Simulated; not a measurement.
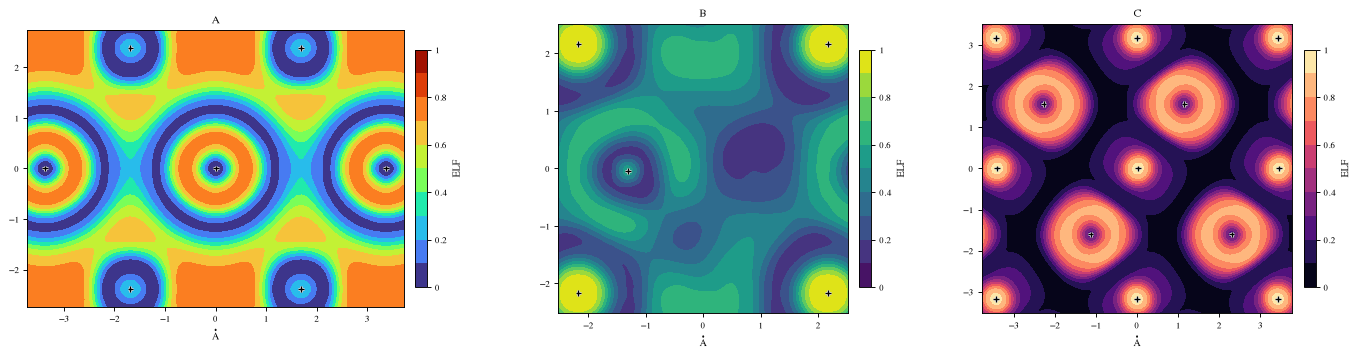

The ELF of 3 systems, each on a plane through atoms (crosses mark nuclei in the plane).

Computed with DFT r2SCAN, scalar-relativistic, plane waves, PAW.

System 1: ScAl, the (011̄) plane of the conventional cell. Space group Pm-3m; a cell that goes back to a database of computed crystals (as listed there, or changed since), not necessarily the ambient phase.

```
Sc Al
1.0
     3.37035    0.00000    0.00000
     0.00000    3.37035    0.00000
     0.00000    0.00000    3.37035
Sc Al
1 1
Direct
  0.50000 0.50000 0.50000
  0.00000 0.00000 0.00000
```

System 2: CoSi, the (100) plane of the conventional cell. Space group P2₁3; changed on purpose from its base cell (volume × 0.97, shape and atoms relaxed); computed pressure about 8 GPa in this cell; computed without spin polarisation.

System 3: CuO, the (101̄) plane of the conventional cell. Space group Cc; not relaxed (largest force 0.8 eV/Å); spin-polarised.

> Match each panel to its system.

Panel A is system 1, ScAl: the plane holds Sc and Al. Sc–Al (2.92 Å): the ELF peaks at about 0.60 in the valence shell of Al, 1.1 Å from its nucleus, and is about 0.30 at the midpoint: no shared electron pair shows on this line. Panel B is system 2, CoSi: the plane holds Co and Si. Co–Si (2.29 Å): the ELF peaks at about 0.65 in the valence shell of Si, 0.9 Å from its nucleus, and is about 0.45 at the midpoint. Panel C is system 3, CuO: the plane holds Cu and O. Cu–O (1.93 Å): the ELF peaks at about 0.85 in the valence shell of O, 0.6 Å from its nucleus, and is about 0.20 at the midpoint (no shared electron pair shows on this line).

Wall-clock times: r2SCAN relaxation (8 atoms), 83 s on 2 threads; r2SCAN single point (2 runs, 2 to 4 atoms), 15 s to 10 min each on one thread. They ran on various AMD EPYC, Arm Neoverse and Intel Xeon processors. Launch command of the longest: `dft run input.yaml --threads 1 --pin off --max-ram 2560MiB --backend cpu --events-out ev --progress --plain --runs-dir out`. This isn't a like-for-like benchmark. The hosts were shared, and the program was a development build.
